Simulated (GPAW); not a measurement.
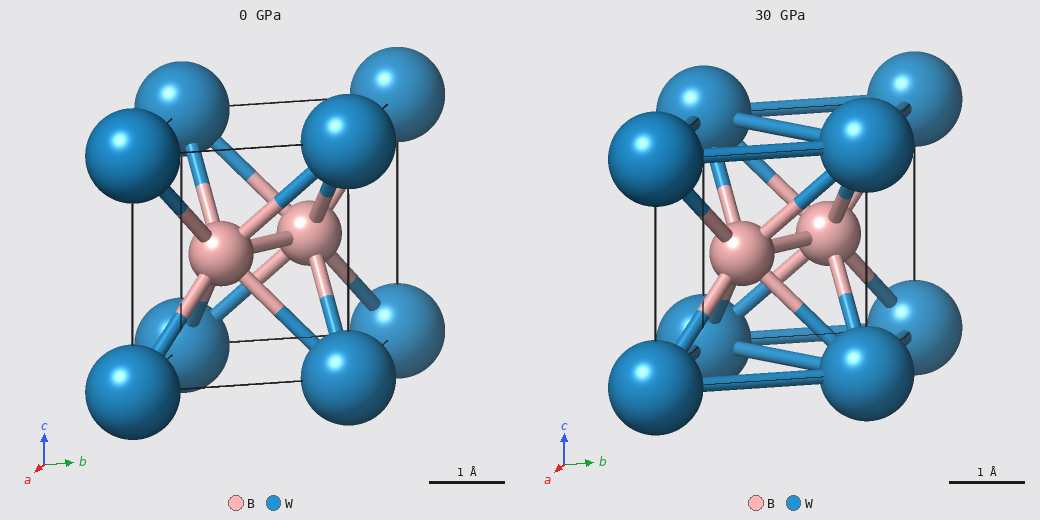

B₂W, AlB₂ type, space group P6/mmm (No. 191), relaxed (cell and atoms) under a series of hydrostatic pressures; the conventional cell is drawn at the lowest and the highest, to one scale (sticks follow a distance rule). The start was a structure as deposited in the Crystallography Open Database.

Alike in all runs: GPAW 26.7.0; functional PBEsol; potentials PAW data sets generated in the run's folder for this functional; cutoff 800 eV; k mesh 7 × 7 × 6 on the run's cell of 3 atoms; occupations fermi-dirac, width 0.05 eV; no spin polarisation; no spin-orbit coupling.

| pressure (GPa) | volume (Å³/atom) | a (Å) | c (Å) |
| --- | --- | --- | --- |
| -0.2 | 8.648 | 3.036 | 3.250 |
| 1.8 | 8.597 | 3.031 | 3.241 |
| 4.9 | ? | ? | ? |
| 9.9 | 8.408 | 3.013 | 3.208 |
| 19.9 | 8.201 | 2.992 | 3.174 |
| 30.3 | 8.011 | 2.971 | 3.143 |

**What equation of state do the given rows imply, and what volume does it predict for the missing row?**

The fit gives V0 = 8.64 Å³/atom, B0 = 341 GPa and B0′ = 4.2, which puts the volume at 4.9 GPa at 8.52 Å³/atom. The run gave volume 8.523 Å³/atom; a 3.024 Å; c 3.228 Å.

**Which axis yields most up to 30 GPa?**

The c axis: a −2.1 %, c −3.3 %, against −7.4 % in volume.

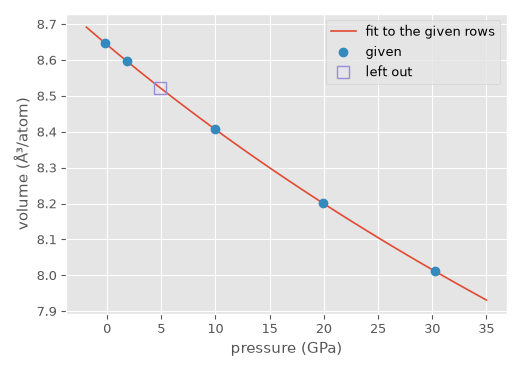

Volume against pressure, with the fit. The structure was kept in its own symmetry, so a change to another phase within this range wouldn't be seen.

Caveat: later steps reuse the first step's grids; spin-orbit coupling is left out, which matters for W, if less for volumes and forces than for levels.

Timing: 6 timed runs behind this (PBEsol cell relaxation; inputs of 3 atoms) took 64 s to 1.7 min of wall time each (median 89 s), on one thread of Arm Neoverse V2. The hosts were shared, so the times are rough.
